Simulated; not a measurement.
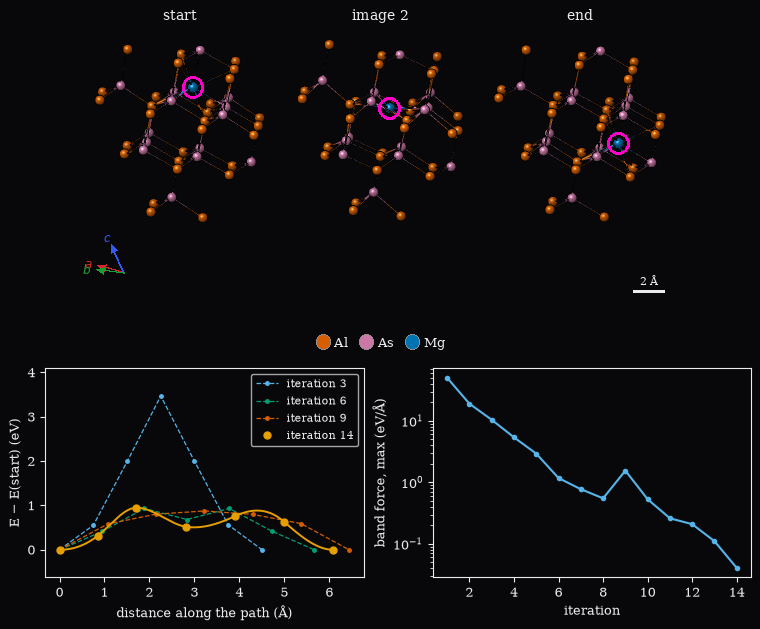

A nudged-elastic-band calculation for a defect cell of composition MgAl8As8 (cell charge +2) (17 atoms in the cell). Images are numbered from 0 (start) to 6 (end). The plot follows the band through its iterations. The picture is a ball-and-stick view of the atoms within 6.2 Å of the middle of the path, seen from a free direction. The moving atom is ringed, with any periodic copies. Bonds to atoms that aren't drawn are left out.

All numbers below come from DFT PBEsol, scalar-relativistic, plane waves, PAW.

Input
```yaml
crystal:
  lattice:
    - [0.0, 5.675801601, -5.675801601]
    - [5.675801601, 5.675801601, 0.0]
    - [5.675801601, 0.0, -5.675801601]
  atoms:
    - { symbol: Al, position: [0.4919003084, 0.0111488434, 0.4919136329] }
    - { symbol: Al, position: [0.5019041863, 0.5011193025, 0.5018003433] }
    - { symbol: Al, position: [0.011363366, 0.0112073754, 0.4917577744] }
    - { symbol: Al, position: [0.0113778192, 0.4918094781, 0.4917029418] }
    - { symbol: Al, position: [0.491772417, 0.011195765, 0.0113324555] }
    - { symbol: Al, position: [0.4917169904, 0.4918366419, 0.0113475006] }
    - { symbol: Al, position: [0.0013518575, 0.0017556673, 0.0014043643] }
    - { symbol: Al, position: [0.0114138036, 0.4916925125, 0.0113942668] }
    - { symbol: As, position: [0.1249561696, 0.1249165215, 0.1249467067] }
    - { symbol: As, position: [0.1249197078, 0.6314373857, 0.1249109736] }
    - { symbol: As, position: [0.6310764553, 0.1250089915, 0.1250532933] }
    - { symbol: As, position: [0.6246998786, 0.6247621473, 0.1319458992] }
    - { symbol: As, position: [0.1250438304, 0.1249910085, 0.631122736] }
    - { symbol: As, position: [0.1320375481, 0.6247302247, 0.6246734716] }
    - { symbol: As, position: [0.6249262534, 0.1313460545, 0.624932068] }
    - { symbol: As, position: [0.624858427, 0.6248987267, 0.6248654846] }
    - { symbol: Mg, position: [0.752079371, 0.750927113, 0.7519202581] }
total_charge: 2
basis:
  ecutwfc: 420
  xc_grid: 2
kpoints:
  mp_grid: { grid: [2, 2, 2], shift: [0.0, 0.0, 0.0] }
hamiltonian:
  xc: pbesol
scf:
  occupations: { method: gaussian, width: 0.02 }
output:
  forces: true
neb:
  images: 5
  f_tol: 0.05
  max_iterations: 70
  order_check: false
  final_atoms:
    - { symbol: Al, position: [0.491772417, 0.011195765, 0.5113324555] }
    - { symbol: Al, position: [0.4917169904, 0.4918366419, 0.5113475006] }
    - { symbol: Al, position: [0.0013518575, 0.0017556673, 0.5014043643] }
    - { symbol: Al, position: [0.0114138036, 0.4916925125, 0.5113942668] }
    - { symbol: Al, position: [0.4919003084, 0.0111488434, -0.0080863671] }
    - { symbol: Al, position: [0.5019041863, 0.5011193025, 0.0018003433] }
    - { symbol: Al, position: [0.011363366, 0.0112073754, -0.0082422256] }
    - { symbol: Al, position: [0.0113778192, 0.4918094781, -0.0082970582] }
    - { symbol: As, position: [0.1250438304, 0.1249910085, 0.131122736] }
    - { symbol: As, position: [0.1320375481, 0.6247302247, 0.1246734716] }
    - { symbol: As, position: [0.6249262534, 0.1313460545, 0.124932068] }
    - { symbol: As, position: [0.624858427, 0.6248987267, 0.1248654846] }
    - { symbol: As, position: [0.1249561696, 0.1249165215, 0.6249467067] }
    - { symbol: As, position: [0.1249197078, 0.6314373857, 0.6249109736] }
    - { symbol: As, position: [0.6310764553, 0.1250089915, 0.6250532933] }
    - { symbol: As, position: [0.6246998786, 0.6247621473, 0.6319458992] }
    - { symbol: Mg, position: [0.752079371, 0.750927113, 0.2519202581] }
```

Command:
```bash
dft run input.yaml --threads 4 --pin off --max-ram 10240MiB --backend cpu --events-out ev --progress --plain --runs-dir out
```

Question: Did the band converge, and can the barrier be trusted?

Answer: The run is converged, with reservations. The band converged in 14 iterations. The largest component of the band force went from 50 to 0.041 eV/Å. The climbing image converged on the top of the path. Its curvatures weren't checked. The first iteration put the highest image at 18.85 eV. The two ends have the same energy, and the highest point, image 2, lies 0.95 eV above the start. The profile has 2 maxima (images 2, 4) with a dip at image 3 (+0.52 eV), so the process runs in steps.

Limits of the set-up: the periodic images lie only 8.0 Å apart, so the values are limited by the cell's size; the cell is charged, on a uniform background, and energies carry no finite-size correction.

The run took 3.7 min on 4 threads of Intel(R) Xeon(R) 6975P-C (Granite Rapids) (shared host), peak memory 2.1 GiB.
